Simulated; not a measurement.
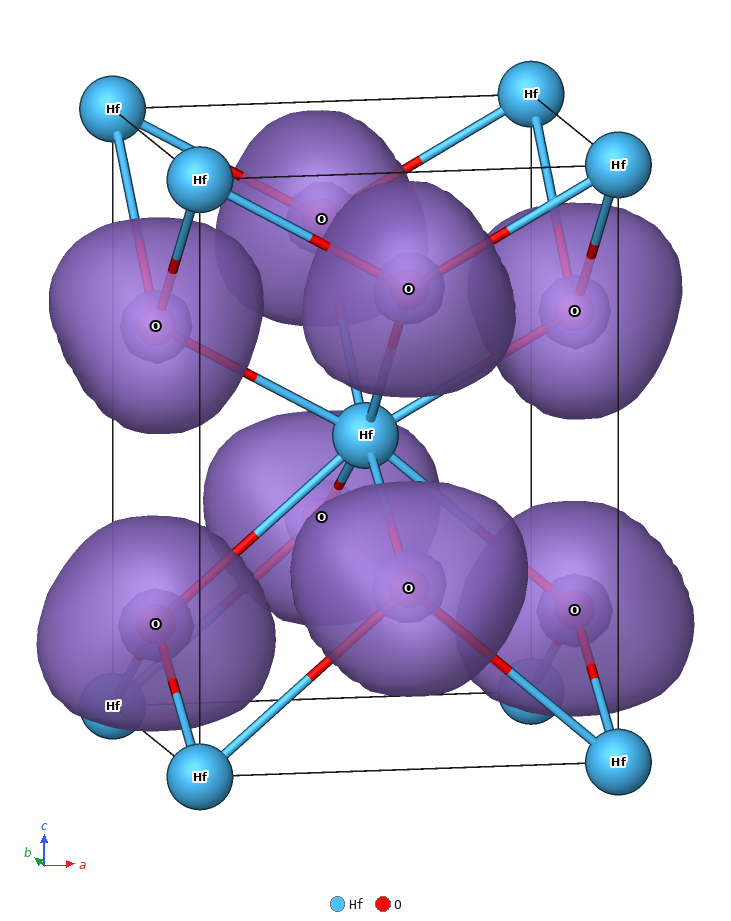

The picture shows: HfO₂. Isosurface of the ELF at 0.6 (purple), seen slightly off an axis. Core shells and regions of very low density are left out. Sticks mark near contacts.

Space group P4₂/nmc; a structure from a database of computed crystals, not necessarily the ambient phase; changed on purpose from its base cell (strain -0.025 along x and y, -0.050 along z, atoms carried along); not relaxed (largest force 0.7 eV/Å); computed pressure about 32 GPa in this cell.

Level of theory: DFT r2SCAN, scalar-relativistic, plane waves, PAW.

Core electrons are frozen (PAW), and the valence fields are smoothed inside the atomic spheres.

```cif
data_structure
_symmetry_space_group_name_H-M 'P 1'
_symmetry_Int_Tables_number 1
_cell_length_a 3.4874
_cell_length_b 3.4874
_cell_length_c 4.9425
_cell_angle_alpha 90.000
_cell_angle_beta 90.000
_cell_angle_gamma 90.000
_cell_volume 60.11
loop_
_atom_site_label
_atom_site_type_symbol
_atom_site_fract_x
_atom_site_fract_y
_atom_site_fract_z
_atom_site_occupancy
Hf1 Hf 0.50000 0.50000 0.50000 1
Hf2 Hf 0.00000 0.00000 0.00000 1
O1 O 0.00000 0.50000 0.69616 1
O2 O 0.50000 0.00000 0.80384 1
O3 O 0.50000 0.00000 0.30384 1
O4 O 0.00000 0.50000 0.19616 1
```

Identify the bonds, lone pairs and shells in this picture.

The surface consists of four regions wrapped around O (the valence shell of each), counted in one cell of 6 atoms. Regions shared between cells count once.

Values along some short contacts:
Hf–O (2.00 Å): the ELF peaks at about 0.85 in the valence shell of O, 0.6 Å from its nucleus, and drops to about 0.20 between the two atoms (no localised pair shows between them). Hf–O (2.30 Å): the ELF peaks at about 0.85 in the valence shell of O, 0.6 Å from its nucleus, and drops to about 0.10 between the two atoms; no localised pair shows between them.

The r2SCAN single point behind this (6 atoms in its input) needed 7.7 s of wall time on 2 threads of Intel Xeon Platinum 8375C (Ice Lake), with a peak memory of 0.61 GiB. The command was `dft run input.yaml --threads 2 --pin off --max-ram 5120MiB --backend cpu --events-out ev --progress --plain --runs-dir out`. The host was shared, so the time is rough. The program was a development build.
